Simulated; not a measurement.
## Geometry relaxation of Al₉N (part 1 of 3)

The run: geometry relaxation of Al₉N (slab, 10 atoms in the cell). Method and program: DFT PBEsol, scalar-relativistic, plane waves, PAW, no spin polarisation.

The structure derives from a Materials Project entry. The input holds or restrains some coordinates. It belongs to a series of runs on one base structure; here: N over the place (2/4, 1/4) of the surface cell, its height relaxed.

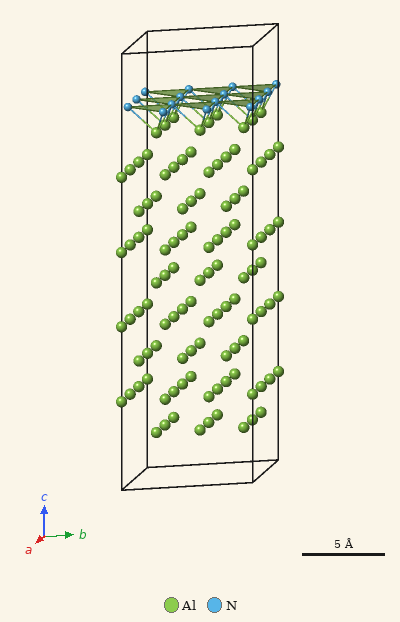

Figure 1. The input geometry (polyhedral view of the 3 × 3 repeat of the cell, with the vacuum cut short, seen slightly off an axis; polyhedra are completed across the faces of the cell). An atom can appear more than once, as a periodic image.

Key numbers

| quantity | value |
| --- | --- |
| outcome | converged under the restraints of the input |
| electrons treated | 32 |
| free energy | −5096.8656 eV |
| work function, top face | 8.09 eV |
| work function, bottom face | 4.08 eV |
| Fermi energy | 2.022 eV |
| gap on the k-point mesh | none (metallic) |
| final volume | 262.26 Å³ |
| work function (upper face) | 8.09 eV |
| largest force (length of the vector) at the end, held atoms and coordinates included | 5.868 eV/Å |
| hardware | 1 thread of Intel Xeon @ 2.70GHz, 189 GiB of memory available, shared host |
| wall time | 4.3 min |
| peak memory | 0.6 GiB |

Remarks

The program warns: the exchange-correlation potential is rough where the density is thin.

Input
```yaml
crystal:
  lattice:
    - [2.8362844918, 0.0, 0.0]
    - [-1.4181422459, 2.4562944222, 0.0]
    - [0.0, 0.0, 37.6442989108]
  atoms:
    - { symbol: Al, position: [0.3333333333, 0.6666666667, 0.2257978033] }
    - { symbol: Al, position: [0.0, 0.0, 0.2877072406] }
    - { symbol: Al, position: [0.6666666667, 0.3333333333, 0.3496166779] }
    - { symbol: Al, position: [0.0, 0.0, 0.4115261153] }
    - { symbol: Al, position: [0.3333333333, 0.6666666667, 0.4729161237] }
    - { symbol: Al, position: [0.0, 0.0, 0.5342805556] }
    - { symbol: Al, position: [0.6666666667, 0.3333333333, 0.5966221375] }
    - { symbol: Al, position: [0.0, 0.0, 0.6583877038] }
    - { symbol: Al, position: [0.3333333333, 0.6666666667, 0.7209215701] }
    - { symbol: "N", position: [0.8333333333, 0.9166666667, 0.7602369523] }
basis:
  ecutwfc: 420
kpoints:
  mp_grid: { grid: [12, 12, 1] }
hamiltonian:
  xc: pbesol
scf:
  occupations: { method: gaussian, width: 0.1 }
output:
  forces: true
  eigenvalues: true
  write_density: true
  write_potential: true
  elf: true
  volumetric_format: npy
relax:
  adjacent_minimum: "off"
  f_tol: 0.02
  max_steps: 25
  constraints: [{ sites: [0, 1, 2, 3, 4, 5, 6, 7, 8] }, { site: 9, fix: xy }]
efield:
  axis: 3
  dipole_correction: true
  ramp_width: 0.04
```

Command:
```bash
dft run input.yaml --threads 1 --pin off --max-ram 2560MiB --backend cpu --events-out ev --progress --plain --runs-dir out
```

What the program printed
```
Engine: dft, x86_64-unknown-linux-gnu
Pseudopotentials: kind: paw
Pseudopotential: Al, paw, valence charge 3, recommended cutoff 420 eV (normal), Al.paw
Pseudopotential: N, paw, valence charge 5, recommended cutoff 420 eV (normal), N.paw
Functional definition: PBEsol
  exchange = pbesol_x
  correlation = pbesol_c
Crystal: 10 atoms, lattice volume = 262.258 Å³
Basis set: ecut = 420 eV, 5189 PW (Γ), exchange–correlation on 40×40×512 points (8 copies of the dense FFT grid, shifted against one another)
Bands: 26, of which v1, the nominal top of the filled ones, is band 16 counted from 1 (15 counted from 0)
Symmetry: 2 space group operations
Space group: Cm (ITA 8), of the structure as read, at distance tolerance 6.4e-5 Å
k-points: 43 of 144 (time reversal used)
Non-local potential: Al, projectors of the file, l = 0: 2, l = 1: 2, l = 2: 1
Non-local potential: N, projectors of the file, l = 0: 2, l = 1: 2, l = 2: 1
PAW form: soft (Blöchl's): semilocal exchange-correlation on the pseudo side does not see the compensation charge
PAW frozen core: Al, regenerated for the run's functional, and the local potential with it (the file was generated under x = pbe(κ = 0.804, μ = 0.2195149727645171), c = pbe(β = 0.06672455060314922))
PAW frozen core: N, regenerated for the run's functional, and the local potential with it (the file was generated under x = pbe(κ = 0.804, μ = 0.2195149727645171), c = pbe(β = 0.06672455060314922))
PAW one-centre angular grid: Al, 110 points (default); XC on 64 Gauss nodes
PAW one-centre angular grid: N, 110 points (default); XC on 64 Gauss nodes
Initial density: superposition of atomic densities (neutral atoms: chi_scale 0, normalization atom), corrected by the library's trained network
Initial wavefunctions: pseudopotential atomic-orbital guess
Functional: x = pbesol(κ = 0.804, μ = 0.12345679012345678), c = pbesol(β = 0.046)
SCF iter   1: F=—  HF=-5096.386192 eV  |F-HF|=—  |Δ(HF+E_count)|=         —  Δρ=2.25e-2  dr2=3.27e1  ethr=1.77e-3  p=-0.171 e·Å  D=-1.18e-1 V/Å  ΔV_dip=4.45 eV  dr2_dipole=2.46e1  V_vac-E_F(+/−)=8.36/3.91 eV  ⟨swp⟩=10.9  Hψ=8566  notcnv=0  defer=7
efield: sawtooth ramp at fractional position 0.9730 (placed from the atoms, in the widest stretch of the axis that holds none; the zero of the levels goes with the place), width 0.0400; the density the first Hamiltonian is built on has a dipole p = -0.171 e·Å; the dipole correction subtracts the counter field D = -1.18e-1 V/Å, which shifts the + side's vacuum level by +4.45 eV against the − side's; the planar-averaged density in the ramp window peaks in size at 2.7e-5 e/Å³
preconditioner: auto → LDOS  [metal: Δε(μ)=0.042 eV  Ē_g=7.261 eV  σ=0.100 eV  W_gap=0.23  n_scr=22 (ndim 8)  ℏωp=13.0 eV  f_vac=0.365  D(μ)=4.83/eV (n_scr^D=20)  β→1.0]
SCF iter   2: F=—  HF=-5096.159327 eV  |F-HF|=—  |Δ(HF+E_count)|=   2.27e-1  Δρ=6.45e-3  dr2=1.52e0  ethr=1.77e-3  p=-0.149 e·Å  D=-1.03e-1 V/Å  ΔV_dip=3.87 eV  dr2_dipole=1.35e0  V_vac-E_F(+/−)=7.98/4.12 eV  ⟨swp⟩=1.4  Hψ=1525  notcnv=0  defer=68
SCF iter   3: F=—  HF=-5096.149573 eV  |F-HF|=—  |Δ(HF+E_count)|=   9.75e-3  Δρ=1.06e-3  dr2=2.91e-2  ethr=1.77e-3  p=-0.150 e·Å  D=-1.03e-1 V/Å  ΔV_dip=3.89 eV  dr2_dipole=2.89e-2  V_vac-E_F(+/−)=7.99/4.10 eV  ⟨swp⟩=1.1  Hψ=1080  notcnv=0  defer=64
SCF iter   4: F=—  HF=-5096.150179 eV  |F-HF|=—  |Δ(HF+E_count)|=   6.07e-4  Δρ=2.67e-4  dr2=2.54e-3  ethr=9.09e-5  p=-0.151 e·Å  D=-1.04e-1 V/Å  ΔV_dip=3.92 eV  dr2_dipole=8.14e-4  V_vac-E_F(+/−)=8.02/4.10 eV  ⟨swp⟩=1.1  Hψ=1056  notcnv=0  defer=105
SCF iter   5: F=—  HF=-5096.150333 eV  |F-HF|=—  |Δ(HF+E_count)|=   1.53e-4  Δρ=6.63e-5  dr2=4.77e-5  ethr=7.93e-6  p=-0.151 e·Å  D=-1.04e-1 V/Å  ΔV_dip=3.92 eV  dr2_dipole=7.46e-6  V_vac-E_F(+/−)=8.02/4.10 eV  ⟨swp⟩=1.8  Hψ=1331  notcnv=0  defer=103
iter 6 did not close the SCF: its close was put off until two iterations running show no level that it waits for move by more than its bar (scf_convergence_deferred on its scf_iter line)
SCF iter   6: F=-5096.150336 eV  HF=-5096.150345 eV  |F-HF|=9.56e-6  |Δ(HF+E_count)|=   1.25e-5  Δρ=2.25e-5  dr2=5.53e-6  ethr=3.12e-8  p=-0.151 e·Å  D=-1.04e-1 V/Å  ΔV_dip=3.92 eV  dr2_dipole=5.01e-6  V_vac-E_F(+/−)=8.02/4.10 eV  ⟨swp⟩=25.1  Hψ=14147  notcnv=0
iter 7 did not close the SCF: its close was put off until two iterations running show no level that it waits for move by more than its bar (scf_convergence_deferred on its scf_iter line)
SCF iter   7: F=-5096.150345 eV  HF=-5096.150345 eV  |F-HF|=8.80e-8  |Δ(HF+E_count)|=   2.25e-7  Δρ=5.73e-6  dr2=2.21e-7  ethr=1.73e-8  p=-0.151 e·Å  D=-1.04e-1 V/Å  ΔV_dip=3.92 eV  dr2_dipole=1.19e-8  V_vac-E_F(+/−)=8.02/4.10 eV  ⟨swp⟩=12.7  Hψ=9270  notcnv=0
SCF iter   8: F=-5096.150345 eV  HF=-5096.150345 eV  |F-HF|=5.60e-9  |Δ(HF+E_count)|=   7.07e-8  Δρ=2.84e-6  dr2=2.96e-8  ethr=6.90e-10  p=-0.151 e·Å  D=-1.04e-1 V/Å  ΔV_dip=3.92 eV  dr2_dipole=1.51e-10  V_vac-E_F(+/−)=8.02/4.10 eV  ⟨swp⟩=10.7  Hψ=8287  notcnv=0
SCF 1 converged in 8 iterations: F = -5096.150345 eV  dr2 = 2.96e-8
  greatest PAW one-centre occupation: 0.843 electrons in one spin orbital (limit 2), on the N atom at site 9 (counted from 0), in its partial waves of l = 0
relax step   1: F+E_penalty+E_count = -5096.15034550 eV  Δ(F+E_penalty+E_count) = +0.000e0 eV  max|allowed force component| = 2.972e0 eV/Å  Δτ_max = 0.0000 Å  (8 SCF iters, dr2 threshold 1.00e-5 eV, accepted)
Initial density: handed on by an earlier stage of this run
Initial wavefunctions: those handed on with the density
SCF iter   1: F=—  HF=-5096.774400 eV  |F-HF|=—  |Δ(HF+E_count)|=         —  Δρ=2.39e-2  dr2=2.04e1  ethr=3.10e-3  p=-0.151 e·Å  D=-1.04e-1 V/Å  ΔV_dip=3.92 eV  dr2_dipole=1.57e1  V_vac-E_F(+/−)=8.19/4.27 eV  ⟨swp⟩=3.1  Hψ=3085  notcnv=0  defer=131
efield: sawtooth ramp at fractional position 0.9730 (handed on by an earlier solve), width 0.0400; the density the first Hamiltonian is built on has a dipole p = -0.151 e·Å; the dipole correction subtracts the counter field D = -1.04e-1 V/Å, which shifts the + side's vacuum level by +3.92 eV against the − side's; the planar-averaged density in the ramp window peaks in size at 2.6e-7 e/Å³
preconditioner: auto → LDOS  [metal: Δε(μ)=0.048 eV  Ē_g=7.429 eV  σ=0.100 eV  W_gap=0.25  n_scr=22 (ndim 8)  ℏωp=13.0 eV  f_vac=0.367  D(μ)=3.44/eV (n_scr^D=18)  β→1.0]
SCF iter   2: F=—  HF=-5096.557717 eV  |F-HF|=—  |Δ(HF+E_count)|=   2.17e-1  Δρ=7.94e-3  dr2=2.16e0  ethr=3.10e-3  p=-0.163 e·Å  D=-1.12e-1 V/Å  ΔV_dip=4.23 eV  dr2_dipole=1.85e0  V_vac-E_F(+/−)=8.31/4.07 eV  ⟨swp⟩=1.8  Hψ=1593  notcnv=0  defer=128
SCF iter   3: F=—  HF=-5096.551420 eV  |F-HF|=—  |Δ(HF+E_count)|=   6.30e-3  Δρ=2.20e-3  dr2=1.40e-1  ethr=3.10e-3  p=-0.156 e·Å  D=-1.08e-1 V/Å  ΔV_dip=4.06 eV  dr2_dipole=9.51e-2  V_vac-E_F(+/−)=8.18/4.12 eV  ⟨swp⟩=1.3  Hψ=1184  notcnv=0  defer=130
SCF iter   4: F=—  HF=-5096.543336 eV  |F-HF|=—  |Δ(HF+E_count)|=   8.08e-3  Δρ=3.95e-4  dr2=2.38e-3  ethr=4.37e-4  p=-0.155 e·Å  D=-1.07e-1 V/Å  ΔV_dip=4.02 eV  dr2_dipole=7.83e-4  V_vac-E_F(+/−)=8.14/4.11 eV  ⟨swp⟩=2.0  Hψ=1715  notcnv=0  defer=139
SCF iter   5: F=—  HF=-5096.543303 eV  |F-HF|=—  |Δ(HF+E_count)|=   3.30e-5  Δρ=7.91e-5  dr2=1.82e-5  ethr=3.13e-7  p=-0.154 e·Å  D=-1.06e-1 V/Å  ΔV_dip=4.00 eV  dr2_dipole=4.20e-7  V_vac-E_F(+/−)=8.10/4.11 eV  ⟨swp⟩=25.6  Hψ=15631  notcnv=0
SCF iter   6: F=-5096.543294 eV  HF=-5096.543312 eV  |F-HF|=1.79e-5  |Δ(HF+E_count)|=   9.39e-6  Δρ=1.83e-5  dr2=1.01e-5  ethr=5.67e-8  p=-0.154 e·Å  D=-1.06e-1 V/Å  ΔV_dip=3.99 eV  dr2_dipole=8.66e-6  V_vac-E_F(+/−)=8.10/4.11 eV  ⟨swp⟩=15.7  Hψ=11178  notcnv=0
SCF 2 converged in 6 iterations: F = -5096.543294 eV  dr2 = 1.01e-5
  greatest PAW one-centre occupation: 0.839 electrons in one spin orbital (limit 2), on the N atom at site 9 (counted from 0), in its partial waves of l = 0
relax step   2: F+E_penalty+E_count = -5096.54329422 eV  Δ(F+E_penalty+E_count) = -3.929e-1 eV  max|allowed force component| = 2.329e0 eV/Å  Δτ_max = 0.1460 Å  (6 SCF iters, dr2 threshold 1.00e-4 eV, accepted)
SCF iter   1: F=—  HF=-5097.290683 eV  |F-HF|=—  |Δ(HF+E_count)|=         —  Δρ=2.94e-2  dr2=2.90e1  ethr=3.10e-3  p=-0.154 e·Å  D=-1.06e-1 V/Å  ΔV_dip=3.99 eV  dr2_dipole=2.15e1  V_vac-E_F(+/−)=8.36/4.37 eV  ⟨swp⟩=3.2  Hψ=3455  notcnv=0  defer=68
efield: sawtooth ramp at fractional position 0.9730 (handed on by an earlier solve), width 0.0400; the density the first Hamiltonian is built on has a dipole p = -0.154 e·Å; the dipole correction subtracts the counter field D = -1.06e-1 V/Å, which shifts the + side's vacuum level by +3.99 eV against the − side's; the planar-averaged density in the ramp window peaks in size at 4.3e-7 e/Å³
preconditioner: auto → LDOS  [metal: Δε(μ)=0.013 eV  Ē_g=7.561 eV  σ=0.100 eV  W_gap=0.07  n_scr=22 (ndim 8)  ℏωp=13.0 eV  f_vac=0.372  D(μ)=3.41/eV (n_scr^D=18)  β→1.0]
SCF iter   2: F=—  HF=-5096.947450 eV  |F-HF|=—  |Δ(HF+E_count)|=   3.43e-1  Δρ=1.99e-2  dr2=9.18e0  ethr=3.10e-3  p=-0.171 e·Å  D=-1.18e-1 V/Å  ΔV_dip=4.44 eV  dr2_dipole=7.03e0  V_vac-E_F(+/−)=8.40/3.96 eV  ⟨swp⟩=2.1  Hψ=2373  notcnv=0  defer=156
SCF iter   3: F=—  HF=-5096.840525 eV  |F-HF|=—  |Δ(HF+E_count)|=   1.07e-1  Δρ=2.17e-3  dr2=1.31e-1  ethr=3.10e-3  p=-0.158 e·Å  D=-1.09e-1 V/Å  ΔV_dip=4.10 eV  dr2_dipole=9.99e-2  V_vac-E_F(+/−)=8.19/4.10 eV  ⟨swp⟩=1.4  Hψ=1360  notcnv=0  defer=129
SCF iter   4: F=—  HF=-5096.847797 eV  |F-HF|=—  |Δ(HF+E_count)|=   7.27e-3  Δρ=5.46e-4  dr2=1.50e-2  ethr=4.08e-4  p=-0.157 e·Å  D=-1.08e-1 V/Å  ΔV_dip=4.07 eV  dr2_dipole=1.25e-2  V_vac-E_F(+/−)=8.15/4.07 eV  ⟨swp⟩=1.3  Hψ=1222  notcnv=0  defer=151
SCF iter   5: F=—  HF=-5096.848502 eV  |F-HF|=—  |Δ(HF+E_count)|=   7.05e-4  Δρ=1.89e-4  dr2=9.07e-4  ethr=4.69e-5  p=-0.156 e·Å  D=-1.08e-1 V/Å  ΔV_dip=4.05 eV  dr2_dipole=6.72e-4  V_vac-E_F(+/−)=8.13/4.08 eV  ⟨swp⟩=1.6  Hψ=1178  notcnv=0  defer=150
SCF iter   6: F=-5096.848523 eV  HF=-5096.848582 eV  |F-HF|=5.90e-5  |Δ(HF+E_count)|=   7.93e-5  Δρ=6.35e-5  dr2=4.58e-5  ethr=3.13e-7  p=-0.155 e·Å  D=-1.07e-1 V/Å  ΔV_dip=4.03 eV  dr2_dipole=2.48e-5  V_vac-E_F(+/−)=8.11/4.08 eV  ⟨swp⟩=25.6  Hψ=15100  notcnv=0
SCF 3 converged in 6 iterations: F = -5096.848523 eV  dr2 = 4.58e-5
  Residual-converged pass: ⟨swp⟩=1.1  Hψ=1294  notcnv=0  max |occ|·‖R‖ = 7.1e-9 eV (tolerance 1.0e-8 eV)  dr2=4.58e-5  dr2_onsite=4.01e-7  max |Δocc| = 4.1e-10
  greatest PAW one-centre occupation: 0.836 electrons in one spin orbital (limit 2), on the N atom at site 9 (counted from 0), in its partial waves of l = 0
relax step   3: F+E_penalty+E_count = -5096.84852256 eV  Δ(F+E_penalty+E_count) = -3.052e-1 eV  max|allowed force component| = 6.354e-1 eV/Å  Δτ_max = 0.1950 Å  (6 SCF iters, dr2 threshold 1.00e-4 eV, accepted)
SCF iter   1: F=—  HF=-5096.920274 eV  |F-HF|=—  |Δ(HF+E_count)|=         —  Δρ=1.07e-2  dr2=3.74e0  ethr=3.10e-3  p=-0.155 e·Å  D=-1.07e-1 V/Å  ΔV_dip=4.03 eV  dr2_dipole=2.73e0  V_vac-E_F(+/−)=8.21/4.18 eV  ⟨swp⟩=2.3  Hψ=2365  notcnv=0  defer=125
efield: sawtooth ramp at fractional position 0.9730 (handed on by an earlier solve), width 0.0400; the density the first Hamiltonian is built on has a dipole p = -0.155 e·Å; the dipole correction subtracts the counter field D = -1.07e-1 V/Å, which shifts the + side's vacuum level by +4.03 eV against the − side's; the planar-averaged density in the ramp window peaks in size at 4.7e-7 e/Å³
preconditioner: auto → LDOS  [metal: Δε(μ)=0.068 eV  Ē_g=7.476 eV  σ=0.100 eV  W_gap=0.35  n_scr=22 (ndim 8)  ℏωp=13.0 eV  f_vac=0.374  D(μ)=2.43/eV (n_scr^D=14)  β→1.0]
SCF iter   2: F=—  HF=-5096.872117 eV  |F-HF|=—  |Δ(HF+E_count)|=   4.82e-2  Δρ=5.28e-3  dr2=1.03e0  ethr=3.10e-3  p=-0.159 e·Å  D=-1.10e-1 V/Å  ΔV_dip=4.13 eV  dr2_dipole=8.96e-1  V_vac-E_F(+/−)=8.15/4.02 eV  ⟨swp⟩=1.2  Hψ=1496  notcnv=0  defer=138
SCF iter   3: F=—  HF=-5096.869270 eV  |F-HF|=—  |Δ(HF+E_count)|=   2.85e-3  Δρ=1.53e-3  dr2=5.09e-2  ethr=3.10e-3  p=-0.155 e·Å  D=-1.07e-1 V/Å  ΔV_dip=4.04 eV  dr2_dipole=3.33e-2  V_vac-E_F(+/−)=8.13/4.10 eV  ⟨swp⟩=1.2  Hψ=985  notcnv=0  defer=138
SCF iter   4: F=—  HF=-5096.864618 eV  |F-HF|=—  |Δ(HF+E_count)|=   4.65e-3  Δρ=1.33e-4  dr2=4.95e-4  ethr=1.59e-4  p=-0.154 e·Å  D=-1.06e-1 V/Å  ΔV_dip=4.00 eV  dr2_dipole=3.54e-4  V_vac-E_F(+/−)=8.08/4.09 eV  ⟨swp⟩=2.0  Hψ=1579  notcnv=0  defer=152
SCF iter   5: F=—  HF=-5096.864688 eV  |F-HF|=—  |Δ(HF+E_count)|=   6.98e-5  Δρ=6.73e-5  dr2=2.00e-5  ethr=9.39e-8  p=-0.154 e·Å  D=-1.06e-1 V/Å  ΔV_dip=4.00 eV  dr2_dipole=8.55e-6  V_vac-E_F(+/−)=8.09/4.09 eV  ⟨swp⟩=23.4  Hψ=14650  notcnv=0
SCF iter   6: F=-5096.864694 eV  HF=-5096.864699 eV  |F-HF|=4.39e-6  |Δ(HF+E_count)|=   1.13e-5  Δρ=1.73e-5  dr2=4.26e-6  ethr=6.24e-8  p=-0.154 e·Å  D=-1.06e-1 V/Å  ΔV_dip=4.00 eV  dr2_dipole=1.77e-6  V_vac-E_F(+/−)=8.09/4.09 eV  ⟨swp⟩=15.3  Hψ=11111  notcnv=0
SCF 4 converged in 6 iterations: F = -5096.864694 eV  dr2 = 4.26e-6
  greatest PAW one-centre occupation: 0.835 electrons in one spin orbital (limit 2), on the N atom at site 9 (counted from 0), in its partial waves of l = 0
relax step   4: F+E_penalty+E_count = -5096.86469439 eV  Δ(F+E_penalty+E_count) = -1.617e-2 eV  max|allowed force component| = 1.521e-1 eV/Å  Δτ_max = 0.0640 Å  (6 SCF iters, dr2 threshold 3.01e-5 eV, accepted)
iter 1 solved again at ethr=5.97e-4 eV; its pass at ethr=3.10e-3 eV (dr2=1.91e-1 eV) is discarded
```
